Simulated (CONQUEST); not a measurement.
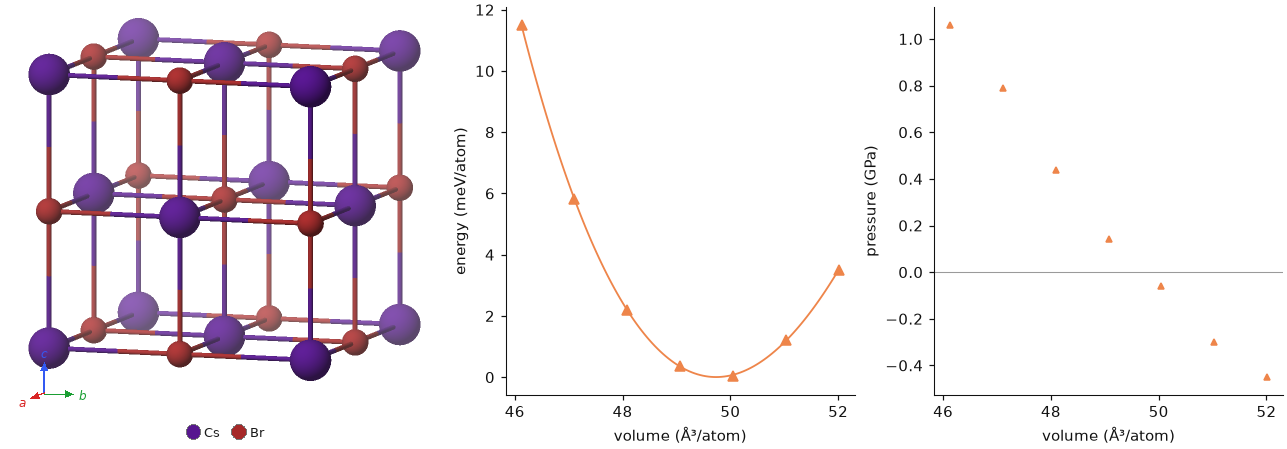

The figure shows the energy and pressure against volume for CsBr, space group Fm-3m (No. 225). The conventional cell is drawn beside the plot.

Cell as given: a = 5.177 Å, b = 5.177 Å, c = 7.322 Å, α = 90.00°, β = 90.00°, γ = 90.00°; 4 atoms.

How it was computed, with CONQUEST 1.3: DFT in numerical atomic orbitals with pseudopotentials, no spin polarisation; energies at scaled volumes of the given cell, shape and fractions fixed, counted from the fit's minimum, third-order Birch-Murnaghan fit. Level: PBE.

- k mesh: 5×5×4
- occupations: Fermi–Dirac
- smearing width: 0.05 eV
- potentials: PseudoDojo NC PBE
- program settings: basis DZP, grid points 60,60,72

What equilibrium volume and bulk modulus follow from the curve?

Answer. A third-order Birch–Murnaghan fit gives V0 = 49.73 Å³/atom, B0 = 11.9 GPa and B′ = 5.6.

How does the pressure vary with volume?

Answer. It falls from 1.06 GPa at volume 46.13 Å³/atom to −0.45 GPa at 52.01 Å³/atom, and changes sign near 49.76 Å³/atom.

Cost: the PBE equation of state behind this took 6.3 min of wall time on one thread of AMD EPYC 9B45 (Zen 5). The host was shared, so the time is rough.
